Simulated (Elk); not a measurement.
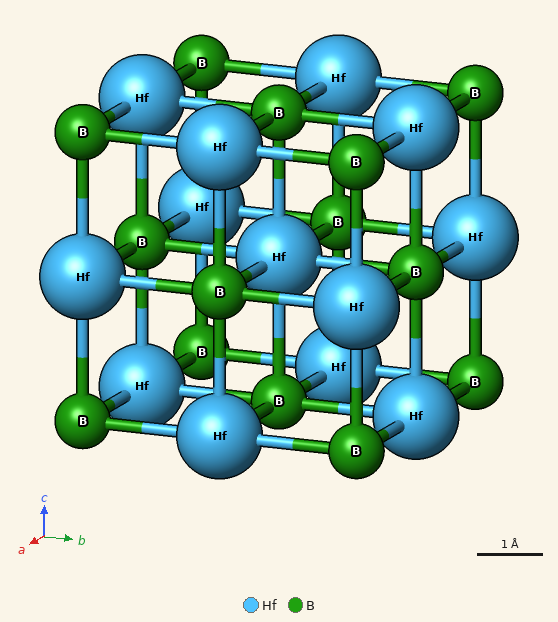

Fig. 1: The input geometry (ball-and-stick view of the cell 4 times as large as that of the calculation, set on its symmetry axes, seen slightly off an axis). Near neighbours in the crystal (not all of them lie inside the picture): Hf has 6 B at 2.31 Å; B has 6 Hf at 2.31 Å.

# Density-of-states calculation of HfB

- system: HfB (Fm-3m, 2 atoms in the cell)
- method: DFT, PBE, all-electron APW+lo, Dirac cores, scalar-relativistic bands, no spin polarisation (Elk 11.2.3 (patched build))

The structure derives from an entry of the Crystallography Open Database.

## Input file (elk.in)
```
tasks
  0
  10

xctype
  20

rgkmax
  7.0

gmaxvr
  12.0

lmaxapw
  8

lmaxo
  6

lmaxi
  3

nrmtscf
  1.5

nempty
  10

epspot
  1e-06

epsengy
  1e-05

maxscl
  120

lradstp
  4

swidth
  0.003

sppath
  './'

avec
  0.00000000000 4.36526734789 4.36526734789
  4.36526734789 0.00000000000 4.36526734789
  4.36526734789 4.36526734789 0.00000000000

atoms
  2
  'Hf.in'
  1
  0.500000000000 0.500000000000 0.500000000000   0.000 0.000 0.000
  'B.in'
  1
  0.000000000000 0.000000000000 0.000000000000   0.000 0.000 0.000

ngridk
  10 10 10

wplot
  150 100 1
  -0.45 0.75
```

Run as:
```bash
OMP_NUM_THREADS=1 elk
```

## Standard output
```
┌─────────────────────────────────┐
│ Elk code version 11.2.3 started │
└─────────────────────────────────┘

Info(readinput): the functional depends on the density's gradient
 twice the muffin-tin radial points are taken where nrmtscf is not given

┌──────────────────┐
│ Current task : 0 │
└──────────────────┘

Info(findsymcrys): atomic basis shift (lattice) :
  0.5000000000      0.5000000000      0.5000000000
See GEOMETRY.OUT for new atomic positions

Warning(gndstate): core states of species 2 leak from the muffin-tin :   0.2416939942E-03

┌───────────────────┐
│ Current task : 10 │
└───────────────────┘

Info(writedos):
 Total density of states written to TDOS.OUT

 Partial density of states written to PDOS_Sss_Aaaaa.OUT
 for all species and atoms

 Spin-quantisation axis :    0.000000000       0.000000000       1.000000000

 Eigenvalues of a random matrix symmetrised with the site
 symmetries in the Yₗₘ basis written to ELMIREP.OUT for all
 species and atoms. Degenerate eigenvalues correspond to
 irreducible representations of each site symmetry group

 Interstitial density of states written to IDOS.OUT

 Fermi energy is at zero in plots

 DOS units are states/Hartree/unit cell

┌──────────────────┐
│ Elk code stopped │
└──────────────────┘
```

## INFO.OUT (set-up, first and last loops)
```
┌─────────────────────────┐
│ Elk code version 11.2.3 │
└─────────────────────────┘

All units are atomic (Hartree, Bohr, etc.)

┌─────────────────────────────────────────────────┐
│ Ground-state run starting from atomic densities │
└─────────────────────────────────────────────────┘

Lattice vectors :
   0.000000000       4.365267348       4.365267348
   4.365267348       0.000000000       4.365267348
   4.365267348       4.365267348       0.000000000

Reciprocal lattice vectors :
 -0.7196793239      0.7196793239      0.7196793239
  0.7196793239     -0.7196793239      0.7196793239
  0.7196793239      0.7196793239     -0.7196793239

Unit cell volume      :    166.3652192
Brillouin zone volume :    1.490998026

Muffin-tin inner radius fraction :   0.1000000000E-01

Nuclei treated as point charges

Species : 1 (Hf)
 parameters loaded from : Hf.in
 name : hafnium
 nuclear charge    :   -72.00000000
 electronic charge :    72.00000000
 atomic mass :    325367.3659
 muffin-tin radius :    2.520000000
 number of radial points in muffin-tin :   1049
 inner part over the whole radius :   0.9827978271E-02
 number on inner part of muffin-tin    :    757
 approximate nuclear radius :   0.1000320365E-03
 number of mesh points to nuclear radius :    409
 atomic positions (lattice), magnetic fields (Cartesian) :
  1 :   0.00000000  0.00000000  0.00000000    0.00000000  0.00000000  0.00000000

Species : 2 (B)
 parameters loaded from : B.in
 name : boron
 nuclear charge    :   -5.000000000
 electronic charge :    5.000000000
 atomic mass :    19707.24742
 muffin-tin radius :    1.620000000
 number of radial points in muffin-tin :    449
 inner part over the whole radius :   0.9757887820E-02
 number on inner part of muffin-tin    :    309
 approximate nuclear radius :   0.4534157419E-04
 number of mesh points to nuclear radius :    132
 atomic positions (lattice), magnetic fields (Cartesian) :
  1 :   0.50000000  0.50000000  0.50000000    0.00000000  0.00000000  0.00000000

Total number of atoms per unit cell :    2
Total muffin-tin volume :    84.84200200
 ratio of muffin-tin to unit cell volume :   0.5099743951

Spin treatment :
 spin-unpolarised

Number of Bravais lattice symmetries :   48
Number of crystal symmetries         :   48
Crystal has inversion symmetry
Real symmetric eigensolver will be used

k-point grid :     10    10    10
k-point offset :    0.000000000       0.000000000       0.000000000
k-point set is reduced with full crystal symmetry group
Total number of k-points :       47

Muffin-tin radius times maximum |G+k| :    7.000000000
 using average radius
Maximum |G+k| for APW functions       :    3.381642512
Maximum (1/2)|G+k|²                   :    5.717753040
Maximum |G| for potential and density :    12.00000000
Constant for pseudocharge density :    8
 order of it for each species :   15  15
 order of it for pair densities of each species (exact exchange by exxq0 0: 15) :   14   4
Radial integration step length :    4

G-vector grid sizes :     24    24    24
Number of G-vectors :     4909

Maximum angular momentum used for
 APW functions            :    8
 outer part of muffin-tin :    6
 inner part of muffin-tin :    3

Total nuclear charge    :   -77.00000000
Total core charge       :    48.00000000
Total valence charge    :    29.00000000
Total excess charge     :    0.000000000
Total electronic charge :    77.00000000

Effective Wigner radius, rₛ :   0.8019754379

Number of empty states         :     20
Total number of valence states :     35
Total number of core states    :     48

Third-order local-orbitals added for an l without core states : T
Total number of local-orbitals :     41

Exchange-correlation functional :     20     0     0
 Perdew-Burke-Ernzerhof, Phys. Rev. Lett. 77, 3865 (1996)
 gradient requirement :    1
 generalised gradient approximation (GGA)

Smearing type :    3
 Fermi-Dirac
Smearing width :   0.3000000000E-02
Effective electronic temperature (K) :    947.3250744

Mixing type :    3
 Broyden mixing, J. Phys. A: Math. Gen. 17, L317 (1984)

Kohn-Sham potential initialised from atomic data

┌──────────────────────────────┐
│ Self-consistent loop started │
└──────────────────────────────┘

┌─────────────────┐
│ Loop number : 1 │
└─────────────────┘

Energies :
 Fermi                       :     0.23832761176620
 sum of occupied eigenvalues :     -9239.2339684607
 electron kinetic            :      16907.678593174
 core electron kinetic       :      16371.595509381
 Coulomb                     :     -31716.998852846
 Coulomb potential           :     -25748.043204674
 nuclear-nuclear             :     -1412.6943423775
 electron-nuclear            :     -34887.041352983
 Hartree                     :      4582.7368425144
 Madelung                    :     -18842.977250510
 xc potential                :     -398.86935696076
 exchange                    :     -309.27963566995
 correlation                 :     -4.5162812901400
 electron entropic           :    -0.73344271836910E-03
 total energy                :     -15123.116910075

Charges :
 core                        :    48.00000000
 valence                     :    29.00000000
 interstitial                :    3.317880211
 muffin-tins (core leakage)
  species : 1 (Hf)
   atom 1                    :    69.69822365     (  0.2045121384E-05)
  species : 2 (B)
   atom 1                    :    3.983896140     (  0.2349811802E-03)
 total in muffin-tins        :    73.68211979
 total calculated charge     :    77.00013525
 total charge                :    77.00000000
 error                       :   0.1352541331E-03

┌─────────────────┐
│ Loop number : 2 │
└─────────────────┘

Energies :
 Fermi                       :     0.23993939524866
 sum of occupied eigenvalues :     -9239.3310824322
 electron kinetic            :      16907.467096329
 core electron kinetic       :      16371.266014330
 Coulomb                     :     -31717.256500815
 Coulomb potential           :     -25747.777394202
 nuclear-nuclear             :     -1412.6943423775
 electron-nuclear            :     -34887.822381108
 Hartree                     :      4583.2602226709
 Madelung                    :     -18843.367803714
 xc potential                :     -399.02078455867
 exchange                    :     -309.29102149334
 correlation                 :     -4.5166441901944
 electron entropic           :    -0.73457243690337E-03
 total energy                :     -15123.597804742

Charges :
 core                        :    48.00000000
 valence                     :    29.00000000
 interstitial                :    3.317908272
 muffin-tins (core leakage)
  species : 1 (Hf)
   atom 1                    :    69.70650369     (  0.2038308033E-05)
  species : 2 (B)
   atom 1                    :    3.975588039     (  0.2352286759E-03)
 total in muffin-tins        :    73.68209173
 total calculated charge     :    77.00013551
 total charge                :    77.00000000
 error                       :   0.1355118815E-03

RMS change in Kohn-Sham potential (target) :    2.522723562     (  0.1000000000E-05)
Absolute change in total energy (target)   :   0.4808946667     (  0.1000000000E-04)

[... loops left out ...]

┌──────────────────┐
│ Loop number : 17 │
└──────────────────┘

Energies :
 Fermi                       :     0.39086332984788
 sum of occupied eigenvalues :     -9234.6743005567
 electron kinetic            :      16914.253291168
 core electron kinetic       :      16371.592272667
 Coulomb                     :     -31722.852731255
 Coulomb potential           :     -25738.123892085
 nuclear-nuclear             :     -1412.6943423775
 electron-nuclear            :     -34908.810106486
 Hartree                     :      4598.6517176082
 Madelung                    :     -18853.790785213
 xc potential                :     -410.80369964028
 exchange                    :     -309.57212552349
 correlation                 :     -4.5298053801736
 electron entropic           :    -0.95678054820940E-03
 total energy                :     -15122.702327771

Charges :
 core                        :    48.00000000
 valence                     :    29.00000000
 interstitial                :    3.297615563
 muffin-tins (core leakage)
  species : 1 (Hf)
   atom 1                    :    70.07567385     (  0.1843732598E-05)
  species : 2 (B)
   atom 1                    :    3.626710585     (  0.2416939946E-03)
 total in muffin-tins        :    73.70238444
 total calculated charge     :    77.00014435
 total charge                :    77.00000000
 error                       :   0.1443499435E-03

RMS change in Kohn-Sham potential (target) :   0.2626502968E-07 (  0.1000000000E-05)
Absolute change in total energy (target)   :   0.2499502443E-05 (  0.1000000000E-04)

Convergence targets achieved

┌──────────────────┐
│ Loop number : 18 │
└──────────────────┘

Energies :
 Fermi                       :     0.39086333116698
 sum of occupied eigenvalues :     -9234.6743001044
 electron kinetic            :      16914.253290930
 core electron kinetic       :      16371.592272565
 Coulomb                     :     -31722.852730640
 Coulomb potential           :     -25738.123891942
 nuclear-nuclear             :     -1412.6943423775
 electron-nuclear            :     -34908.810105384
 Hartree                     :      4598.6517171218
 Madelung                    :     -18853.790784669
 xc potential                :     -410.80369909184
 exchange                    :     -309.57212550790
 correlation                 :     -4.5298053801016
 electron entropic           :    -0.95678055160200E-03
 total energy                :     -15122.702327379

Charges :
 core                        :    48.00000000
 valence                     :    29.00000000
 interstitial                :    3.297615568
 muffin-tins (core leakage)
  species : 1 (Hf)
   atom 1                    :    70.07567385     (  0.1843735546E-05)
  species : 2 (B)
   atom 1                    :    3.626710585     (  0.2416939942E-03)
 total in muffin-tins        :    73.70238443
 total calculated charge     :    77.00014435
 total charge                :    77.00000000
 error                       :   0.1443499986E-03

┌──────────────────────────────┐
│ Self-consistent loop stopped │
└──────────────────────────────┘

Warning : core states of species 2 leak from the muffin-tin :   0.2416939942E-03

Wrote STATE.OUT
```

## File EVALCORE.OUT
```
Species :    1 (Hf), atom :    1
 n =  1, l =  0, k =  1 :   -2395.485273
 n =  2, l =  0, k =  1 :   -408.8772546
 n =  2, l =  1, k =  1 :   -390.4423330
 n =  2, l =  1, k =  2 :   -346.6376972
 n =  3, l =  0, k =  1 :   -92.66528011
 n =  3, l =  1, k =  1 :   -84.50110134
 n =  3, l =  1, k =  2 :   -75.11303909
 n =  3, l =  2, k =  2 :   -61.31182436
 n =  3, l =  2, k =  3 :   -59.26455553
 n =  4, l =  0, k =  1 :   -18.15320289
 n =  4, l =  1, k =  1 :   -14.80927937
 n =  4, l =  1, k =  2 :   -12.66070807
 n =  4, l =  2, k =  2 :   -7.169624649
 n =  4, l =  2, k =  3 :   -6.776121482

Species :    2 (B), atom :    1
 n =  1, l =  0, k =  1 :   -5.909206482
```

## File LINENGY.OUT
```
Species : 1 (Hf), atom : 1
 APW functions :
  l = 0, energy derivative = 0 :   0.1500000000
  l = 1, energy derivative = 0 :   0.1500000000
  l = 2, energy derivative = 0 :   0.1500000000
  l = 3, energy derivative = 0 :   0.1500000000
  l = 4, energy derivative = 0 :   0.1500000000
  l = 5, energy derivative = 0 :   0.1500000000
  l = 6, energy derivative = 0 :   0.1500000000
  l = 7, energy derivative = 0 :   0.1500000000
  l = 8, energy derivative = 0 :   0.1500000000
 local-orbital functions :
  l.o. = 1, l = 0, energy derivative = 0 :   0.1500000000
  l.o. = 1, l = 0, energy derivative = 1 :   0.1500000000
  l.o. = 2, l = 1, energy derivative = 0 :   0.1500000000
  l.o. = 2, l = 1, energy derivative = 1 :   0.1500000000
  l.o. = 3, l = 2, energy derivative = 0 :   0.1500000000
  l.o. = 3, l = 2, energy derivative = 1 :   0.1500000000
  l.o. = 4, l = 3, energy derivative = 0 :   0.1500000000
  l.o. = 4, l = 3, energy derivative = 1 :   0.1500000000
  l.o. = 5, l = 3, energy derivative = 0 :   0.1500000000
  l.o. = 5, l = 3, energy derivative = 0 :   0.3074665287E-01
  l.o. = 6, l = 0, energy derivative = 0 :   0.1500000000
  l.o. = 6, l = 0, energy derivative = 0 :   -1.808326861
  l.o. = 7, l = 1, energy derivative = 0 :   0.1500000000
  l.o. = 7, l = 1, energy derivative = 0 :  -0.6503888811
  l.o. = 8, l = 3, energy derivative = 0 :   0.1500000000
  l.o. = 8, l = 3, energy derivative = 1 :   0.1500000000
  l.o. = 8, l = 3, energy derivative = 2 :   0.1500000000

Species : 2 (B), atom : 1
 APW functions :
  l = 0, energy derivative = 0 :   0.1500000000
  l = 1, energy derivative = 0 :   0.1500000000
  l = 2, energy derivative = 0 :   0.1500000000
  l = 3, energy derivative = 0 :   0.1500000000
  l = 4, energy derivative = 0 :   0.1500000000
  l = 5, energy derivative = 0 :   0.1500000000
  l = 6, energy derivative = 0 :   0.1500000000
  l = 7, energy derivative = 0 :   0.1500000000
  l = 8, energy derivative = 0 :   0.1500000000
 local-orbital functions :
  l.o. = 1, l = 0, energy derivative = 0 :   0.1500000000
  l.o. = 1, l = 0, energy derivative = 1 :   0.1500000000
  l.o. = 2, l = 1, energy derivative = 0 :   0.1500000000
  l.o. = 2, l = 1, energy derivative = 1 :   0.1500000000
  l.o. = 3, l = 1, energy derivative = 0 :   0.1500000000
  l.o. = 3, l = 1, energy derivative = 1 :   0.1500000000
  l.o. = 3, l = 1, energy derivative = 2 :   0.1500000000
```

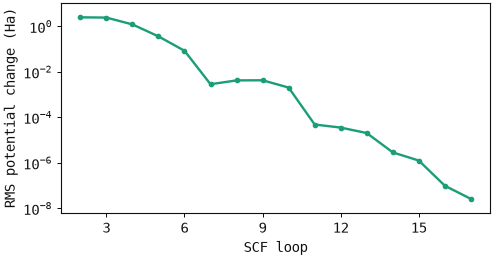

Fig. 2: Convergence of the self-consistent field: RMS potential change against the SCF loop. The residual falls almost steadily, with no more than small rises.

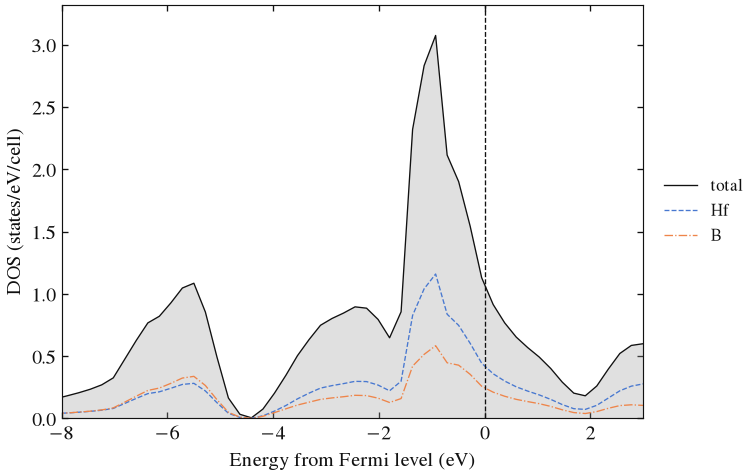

Fig. 3: Density of states (resolved by atom and angular momentum inside the muffin-tin spheres), with energies from the Fermi level.

## Key numbers

| quantity | value |
| --- | --- |
| outcome | converged |
| space group (tolerance 0.01 Å) | Fm-3m (225) |
| total energy | −15122.702327 hartree |
| Fermi energy | 0.390863 hartree |
| hardware | 1 thread of Intel Xeon (Sapphire Rapids), 64 GiB of memory available, shared host |
| wall time | 21 s |
| peak memory | 0.06 GiB |

## Remarks

The program warns: core states of species 2 leak from the muffin-tin. Spin–orbit coupling is left out, which matters for Hf.
